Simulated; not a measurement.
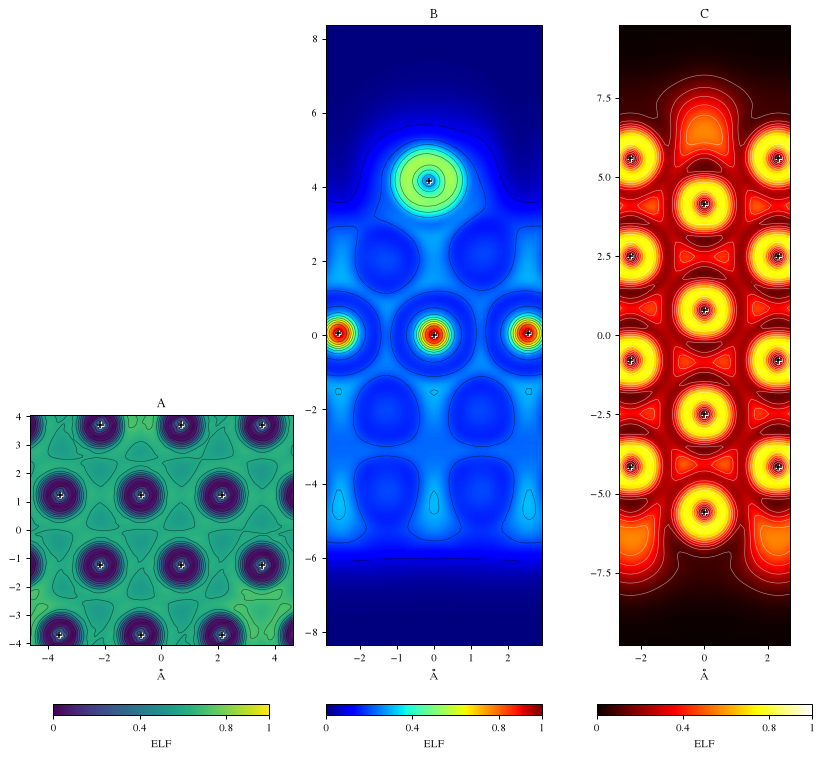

The ELF of 3 systems, each on a plane through atoms (crosses mark nuclei in the plane).

Method: DFT PBE, scalar-relativistic, plane waves, PAW.

System 1: Al (cell with a defect), the (100) plane of the calculation cell. 

```
Al
1.0
    -6.06219    6.06219    0.00000
     0.00000    6.06219   -6.06219
    -6.06219    0.00000   -6.06219
Al
26
Direct
  0.00000 0.33573 0.66667
  0.00000 0.66667 0.33573
  0.00000 0.99760 0.66667
  0.00069 0.33310 0.33310
  0.00000 0.66667 0.99760
  0.00000 0.99760 0.33573
  0.00000 0.33573 0.99760
  0.99931 0.00023 0.00023
  0.33093 0.66667 0.66667
  0.33093 0.33573 0.66667
  0.33093 0.66667 0.33573
  0.33356 0.00023 0.66597
  0.33295 0.33371 0.33371
  0.33356 0.66597 0.00023
  0.33295 0.99962 0.33371
  0.33295 0.33371 0.99962
  0.33356 0.00023 0.00023
  0.66907 0.66667 0.66667
  0.66644 0.33310 0.66736
  0.66644 0.66736 0.33310
  0.66907 0.99760 0.66667
  0.66644 0.33310 0.33310
  0.66907 0.66667 0.99760
  0.66705 0.99962 0.33371
  0.66705 0.33371 0.99962
  0.66705 0.99962 0.99962
```

System 2: Nb (slab), the (11̄0) plane of the calculation cell, a cut from vacuum to vacuum. 

```cif
data_structure
_symmetry_space_group_name_H-M 'P 1'
_symmetry_Int_Tables_number 1
_cell_length_a 3.3111
_cell_length_b 3.3111
_cell_length_c 26.5889
_cell_angle_alpha 90.000
_cell_angle_beta 90.000
_cell_angle_gamma 90.000
_cell_volume 291.51
loop_
_atom_site_label
_atom_site_type_symbol
_atom_site_fract_x
_atom_site_fract_y
_atom_site_fract_z
_atom_site_occupancy
Nb1 Nb 0.50000 0.50000 0.28984 1
Nb2 Nb 0.00000 0.00000 0.34372 1
Nb3 Nb 0.50000 0.50000 0.40595 1
Nb4 Nb 0.00000 0.00000 0.47012 1
Nb5 Nb 0.50000 0.50000 0.52988 1
Nb6 Nb 0.00000 0.00000 0.59405 1
Nb7 Nb 0.50000 0.50000 0.65628 1
Nb8 Nb 0.00000 0.00000 0.71016 1
```

System 3: Cu₈Pd (slab), the (010) plane of the calculation cell, a cut from vacuum to vacuum. Computed without spin polarisation.

```
Cu Pd
1.0
     5.13324    0.00000    0.00000
    -1.28331    2.22276    0.00000
     0.00000    0.00000   25.28691
Cu Pd
8 1
Direct
  0.33333 0.33333 0.33614
  0.83333 0.33333 0.33614
  0.66667 0.66667 0.41902
  0.16667 0.66667 0.41902
  0.00101 0.00271 0.50091
  0.49552 0.99712 0.50258
  0.34155 0.34351 0.58883
  0.83384 0.33564 0.58109
  0.96422 0.96502 0.66462
```

Match each panel to its system.

Answer. Panel A is system 1, Al: the plane holds Al. Al–Al (2.84 Å): the ELF peaks at about 0.70 between the atoms. Panel B is system 3, Cu₈Pd: the plane holds Cu and Pd. Panel C is system 2, Nb: the plane holds Nb. Nb–Nb (2.74 Å): the ELF is about 0.25 at the midpoint: no localised pair shows between them.

Timing: 3 timed runs behind this (PBE relaxation; inputs of 8 to 26 atoms) took 33 s to 64 min of wall time each, on 1 to 4 threads of Arm Neoverse N1 or Intel Xeon at 2.5 GHz (Skylake/Cascade Lake). Launch command of the longest: `dft run input.yaml --threads 2 --pin off --max-ram 5120MiB --backend cpu --events-out ev --progress --plain --runs-dir out`. The hosts were shared, so the times are rough. The program was a development build.
